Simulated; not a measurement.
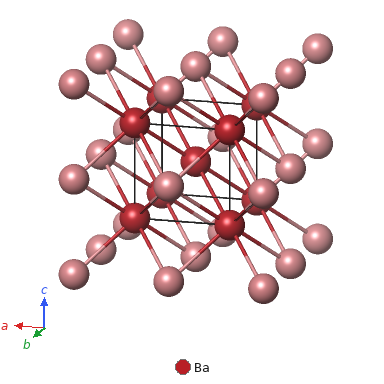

The crystal in a ball-and-stick representation, seen from a general direction. The conventional unit cell is outlined; an atom on or near a face, edge or corner is repeated at each equivalent position. Neighbours across the faces are drawn wherever a bond reaches them, in fainter colours.

Ba, space group Im-3m (No. 229), a = 5.00 Å, b = 5.00 Å, c = 5.00 Å, α = 90.00°, β = 90.00°, γ = 90.00°.

Results below were computed with an electronic-structure code, DFT PBEsol, scalar-relativistic, plane waves, PAW; the settings were wavefunction cutoff 420 eV, k-points about 0.13 Å⁻¹ apart, Gaussian smearing of 0.15 eV, no spin polarisation.

**Does it come out as a metal, or with a gap?**

No gap: in this calculation bands cross the Fermi level.

**What is the pressure at this volume?**

The computed pressure is -0.6 GPa (stretched: it would shrink).

The structure comes from a measured structure from the Crystallography Open Database. Earlier steps of the study, as a rule a relaxation of our own, may have changed the cell and positions, so they can lie some per cent off the listed ones. A calculation with the program used it as input.

Timing: a run of the PBEsol single point behind this took 4 s on one thread of Arm Neoverse V2, with a peak memory of 0.34 GiB. The command was `dft run input.yaml --threads 1 --pin off --max-ram 2560MiB --backend cpu --events-out ev --progress --plain --runs-dir out`. The host was shared, and the program was a development build.
